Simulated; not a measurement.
**Band-structure calculation of EuCr₂As₂ (part 1 of 2)**

The run: band-structure calculation of EuCr₂As₂ (Immm, 10 atoms in the cell). Method and program: DFT PBE, scalar-relativistic, plane waves, PAW, spin-polarised.

The structure derives from a Materials Project entry. Figures and captions count atoms from 1; the log counts them from 0 in places.

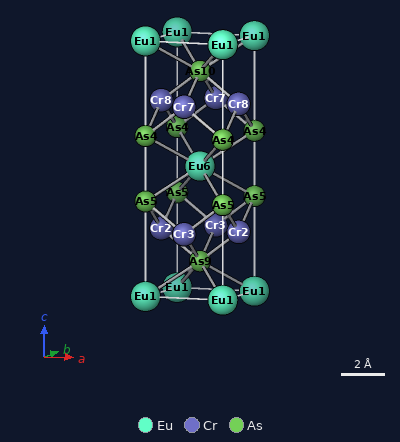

*The input geometry (ball-and-stick view of the cell of the calculation, seen slightly off an axis; atoms are numbered from 1 in the order of the input).*

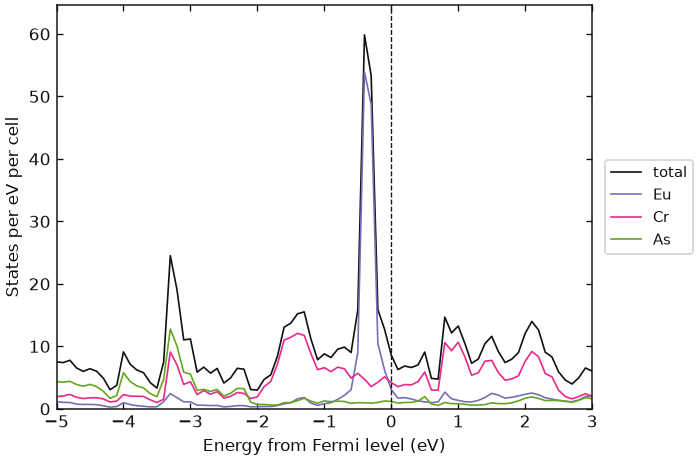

*Density of states (projected on Löwdin-orthogonalised atomic shells), with energies from the Fermi level.*

There are states at the Fermi level: a metal at this level of theory.

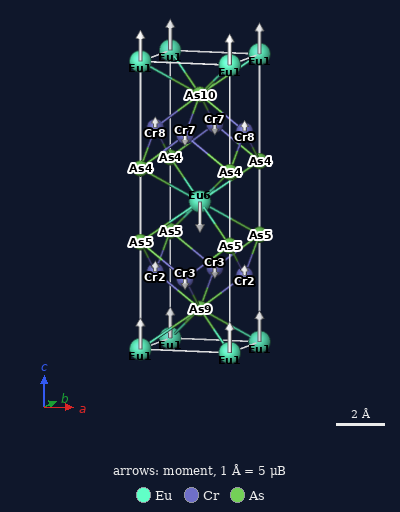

*Magnetic moments of the sites as white arrows (ball-and-stick view of the cell of the calculation, seen slightly off an axis; atoms are numbered from 1 in the order of the input); small moments hardly show. The run is collinear, so the axis drawn is arbitrary.*

Site moments: Eu6 (−6.75 μB); Eu1 (6.75 μB); Cr3, Cr7 (−2.41 μB); Cr2, Cr8 (2.41 μB). They are counted near the atoms and needn't add up to the moment of the cell.

The input that produced these results follows, with the program's output.

## The input
```yaml
crystal:
  lattice:
    - [3.9616389506, 0.0, 0.0]
    - [0.0, 3.9589149658, 0.0]
    - [0.0, 0.0, 12.2055999628]
  atoms:
    - { symbol: Eu, position: [0.0, 0.0, 0.0], spin: 7.43 }
    - { symbol: Cr, position: [0.0, 0.5, 0.2494887831], spin: 2.65 }
    - { symbol: Cr, position: [0.5, 0.0, 0.2505107205], spin: -2.65 }
    - { symbol: As, position: [0.0, 0.0, 0.6279204304] }
    - { symbol: As, position: [0.0, 0.0, 0.3720795696] }
    - { symbol: Eu, position: [0.5, 0.5, 0.5], spin: -7.43 }
    - { symbol: Cr, position: [0.5, 1.0, 0.7494892795], spin: -2.65 }
    - { symbol: Cr, position: [1.0, 0.5, 0.7505112169], spin: 2.65 }
    - { symbol: As, position: [0.5, 0.5, 1.1279199197] }
    - { symbol: As, position: [0.5, 0.5, 0.8720800803] }
basis:
  ecutwfc: 420
  ecutrho_ratio: 4
kpoints:
  mp_grid: { grid: [10, 10, 4] }
  band_path:
    path:
      - [[0.0, 0.0, 0.0], [0.0, 0.0, 1.0], [0.0, 0.44739778, 1.0]]
      - [[0.0, 0.55260222, 0.0], [0.0, 0.0, 0.0], [-0.55267463, 0.0, 0.0]]
      - [[-0.44732537, 0.0, 1.0], [0.0, 0.0, 1.0]]
      - [[0.0, 0.0, 0.0], [0.0, 0.5, 0.5], [-0.5, 0.5, 0.5], [-0.5, 0.0, 0.5], [0.0, 0.0, 0.0], [-0.5, 0.5, 0.0], [-0.5, 0.5, 0.5]]
    npoints: 10
hamiltonian:
  xc: pbe
scf:
  occupations: { method: gaussian, width: 0.05 }
  lower_state_search: "off"
  n_extra_bands: 57
output:
  forces: true
  stress: true
  eigenvalues: true
  populations: true
  hubbard: { sites: [{ species: Eu, l: f }] }
  dos: { projected: true, de: 0.02, nscf_kmesh: { grid: [15, 15, 6] } }
  bader: false
magnetization:
  spin_polarized: true
checkpoint:
  read: start.run
  write: ck
  compress: false
  write_wavefunctions: false
  write_every: 100000
```

Command:
```bash
dft run input.yaml --threads 4 --pin off --max-ram 10240MiB --backend cpu --events-out ev --progress --plain --runs-dir out
```

## The program's output
```
Warning: checkpoint.read: spin seed differs: saved 8b1663d61014…, current 5219c22d6ab4…; the loaded state replaces the seed-built initial guess (but the starting_ns of a DFT+U solve that opens without the state's occupation matrices), so the run may converge into the producing seed's basin, or, where the symmetry group that follows from this deck's starting moments and starting_ns does not hold the saved magnetisation, lose that magnetisation at its first build. Where atoms have moved since the state was saved, this difference can also decide whether moments are moved with them. A self-consistent run of this deck without the state starts from its starting moments and, under a DFT+U term, its starting_ns
Eu: projections on atomic orbitals take those of the free atom [Kr 4d10] 4f7 5s2 5p6 5d0 6s2, of charge +0.00 (hamiltonian.pseudopotentials.projection_atoms); the dataset's partial waves leave at most 1.0e-3 of an orbital's norm unspanned inside its sphere
scf.n_extra_bands = 57 over 75 filled bands (N_el = 150.0): the run solves 132 bands
Engine: dft, aarch64-unknown-linux-gnu
Pseudopotentials: kind: paw
Pseudopotential: Eu, paw, valence charge 17, recommended cutoff 420 eV (normal), Eu.paw
Pseudopotential: Cr, paw, valence charge 14, recommended cutoff 420 eV (normal), Cr.paw
Pseudopotential: As, paw, valence charge 15, recommended cutoff 420 eV (normal), As.paw
Functional definition: PBE
  parameter kappa = 0.804
  parameter beta = 0.06672455060314922
  exchange = pbe_x(kappa = kappa, mu = beta*pi^2/3)
  correlation = pbe_c(beta = beta)
Crystal: 10 atoms, lattice volume = 191.430 Å³
Basis set: ecut = 420 eV, 3777 PW (Γ), exchange–correlation on 54×54×180 points (8 copies of the dense FFT grid, shifted against one another)
Bands: 132, of which v1, the nominal top of the filled ones, is band 75 counted from 1 (74 counted from 0)
Symmetry: 8 space group operations
Space group: Pmmm (ITA 47), of the structure as read, at distance tolerance 5.8e-5 Å
Magnetic group: BNS 47.256 (UNI 354), of the structure as read, at distance tolerance 5.8e-5 Å
k-points: 108 of 400
Non-local potential: Eu, projectors of the file, l = 0: 3, l = 1: 2, l = 2: 2, l = 3: 3
Non-local potential: Cr, projectors of the file, l = 0: 3, l = 1: 2, l = 2: 3, l = 3: 1
Non-local potential: As, projectors of the file, l = 0: 2, l = 1: 2, l = 2: 3, l = 3: 1
PAW form: soft (Blöchl's): semilocal exchange-correlation on the pseudo side does not see the compensation charge
PAW one-centre angular grid: Eu, 590 points (default); XC on 64 Gauss nodes
PAW one-centre angular grid: Cr, 590 points (default); XC on 64 Gauss nodes
PAW one-centre angular grid: As, 590 points (default); XC on 64 Gauss nodes
Initial density: read from a saved state, or passed on in memory by an earlier SCF of this step, an earlier step, the calling program or the single point that the run made first
Stability of the state it starts from, as read at its close in the collinear treatment: not read negative (Ritz values of 1 − χ₀K, real part plus size of imaginary part, from 0.64 to 1.0, by its mixing steps under the symmetry group of the SCF that read it); its run was given moments
Starting moments: Σ|m| = 25.46 μB on 6 of 10 sites; this step starts from the density that it was given
Initial wavefunctions: pseudopotential atomic-orbital guess
Functional: x = pbe(κ = 0.804, μ = 0.2195149727645171), c = pbe(β = 0.06672455060314922)
the translation (0.5, 0.5, 0.5) carries every atom to within crystal.symmetry.tolerance of an atom of its element with the starting moment reversed, but both spin channels are solved: the run starts from a saved state that isn't shown to keep it, or this solve from the single point that its walk made first
iter 1 solved again at ethr=1.73e-8 eV; its pass at ethr=3.10e-3 eV (dr2=2.59e-5 eV) is discarded
SCF iter   1: F=—  HF=-50473.803083 eV  |F-HF|=—  |Δ(HF+E_count)|=         —  Δρ=1.18e-7 (↑1.18e-7 ↓1.14e-7)  dr2=6.35e-11  dr2_m=1.19e-11  M=-0.000 μB ∫|m|=25.266 μB  β_m=0.30  ethr=1.73e-8  ⟨swp⟩=6.3  Hψ=217788  notcnv=0  defer=19
eigensolver tolerance schedule: the retry pair's looser diagonalisation over-reported the residual by 407810.97 of it (diagonalisation noise at an unbounded share of the residual, at the tolerance the schedule requests for it); recorded, not acted on — ethr = c·dr2/N_el stays at c = 1.0e-1
preconditioner: auto → Kerker (q_TF=auto, 2.620 Å⁻¹)  [metal: Δε(μ)=0.004 eV  Ē_g=12.412 eV  σ=0.050 eV  W_gap=0.05  n_scr=66 (ndim 8)  ℏωp=23.1 eV  f_vac=0.000  D(μ)=7.52/eV (n_scr^D=66)]
spin=Collinear: Kerker preconditioning applied to the charge; magnetization (m = ρ↑ − ρ↓) channel mixes plain (no charge-response kernel on spin).
SCF iter   2: F=-50473.803087 eV  HF=-50473.803087 eV  |F-HF|=1.96e-10  |Δ(HF+E_count)|=   3.90e-6  Δρ=1.86e-7 (↑1.86e-7 ↓1.72e-7)  dr2=1.78e-10  dr2_m=2.52e-11  M=-0.000 μB ∫|m|=25.266 μB  ethr=1.00e-12  ⟨swp⟩=9.7  Hψ=114273  notcnv=0
SCF 1 converged in 2 iterations: F = -50473.803087 eV  dr2 = 1.78e-10
  greatest PAW one-centre occupation: 1.000 electrons in one spin orbital (limit 2), on the Cr atom at site 6 (counted from 0), in its partial waves of l = 0
NSCF: frozen V_eff on 114 k-points
the translation (0.5, 0.5, 0.5) carries every atom to within crystal.symmetry.tolerance of an atom of its element with the starting moment reversed, but both spin channels are solved: the SCF whose density it solves on was not solved under it
NSCF: frozen V_eff on 256 k-points
the translation (0.5, 0.5, 0.5) carries every atom to within crystal.symmetry.tolerance of an atom of its element with the starting moment reversed, but both spin channels are solved: the SCF whose density it solves on was not solved under it
SCF converged after 2 iterations
Magnetization: -0.0000 μB (75.0000 up, 75.0000 down)
Absolute magnetization: 25.2755 μB (∫|ρ↑−ρ↓|, with the PAW one-centre terms)
Spin contamination: 11.6725 ħ² per cell (⟨S²⟩ above its minimum at these occupations)
Per-site moments (μB) at R_I (Å): [(6.754334768642581, 1.3225549204052665), (2.412609912534914, 1.0209162748052334), (-2.412610378684546, 1.0209162316399676), (0.02354004036089421, 1.0209162316399676), (0.023540040360894268, 1.0209162316399676), (-6.754336666340597, 1.3225561725575539), (-2.4126103786845463, 1.0209162316399676), (2.412609912534915, 1.0209162748052332), (-0.023540135529316396, 1.0209162748052334), (-0.023540135529317135, 1.0209162748052332)]
Free energy (F): -50473.803087 eV
Harris-Foulkes:  -50473.803087 eV  (|F-HF|=1.96e-10)
Internal energy: -50473.793692 eV  (E = F + TS)
E sigma→0 (E₀):  -50473.798389 eV
Entropy (-TS):   -0.009395 eV (-0.939 meV/atom)
Fermi energy:    13.723790 eV
--- Per-component energies (eV) ---
  E_band       = -1538.223760
  E_kinetic    = 2498.276742
  E_local      = -16413.442051  (includes V_loc(G=0)·N_el)
  E_nonlocal   = -1418.201109
  E_hartree    = 7859.519226
  E_xc         = -1234.616994
  E_vxc        = -1441.499722  (∫ρ·V_xc dr)
  E_paw        = -24902.690290  (= ΣΔE_a)
  E_vpaw       = -482.397831  (= ΣTr[D̂ρ^β])
  E_aug_tail   = 0.001559  (compensation charges beyond the density's cutoff)
  E_ewald      = -16862.640774
  E_smearing   = -0.009395  (= −TS)
  E_closure    = -0.000000  (closes the sum)
  Σ components = -50473.803087   (vs F -50473.803087, Δ=0.00e0)
--- Forces (eV/Å), atoms counted from 1 ---
  atom   1  Eu     0.00000000    -0.00000000     0.00000000
  atom   2  Cr     0.00000000    -0.00000000     0.00160118
  atom   3  Cr     0.00000000     0.00000000    -0.00159810
  atom   4  As     0.00000000     0.00000000     0.00510907
  atom   5  As     0.00000000    -0.00000000    -0.00510907
  atom   6  Eu    -0.00000000     0.00000000     0.00000000
  atom   7  Cr     0.00000000    -0.00000000     0.00159810
  atom   8  Cr     0.00000000     0.00000000    -0.00160118
  atom   9  As     0.00000000     0.00000000     0.00512757
  atom  10  As     0.00000000    -0.00000000    -0.00512757
  max |Σ_I F_I| component: 1.73e-18 eV/Å
--- Stress (GPa, compression-positive) ---
       -0.033158      -0.000000       0.000000
       -0.000000      -0.033361       0.000000
        0.000000       0.000000       0.018550
  P = ⅓ Tr σ = -0.0160 GPa (-0.160 kbar)
--- Band table (eV; the first three rows and the last of 216) ---
```

Timing: the run behind this (10 atoms in its input, 2 SCF iterations) took 5 min (wall time) on 4 threads of Arm Neoverse V2, with a peak memory of 6.7 GiB. The host was shared, and the program was a development build.
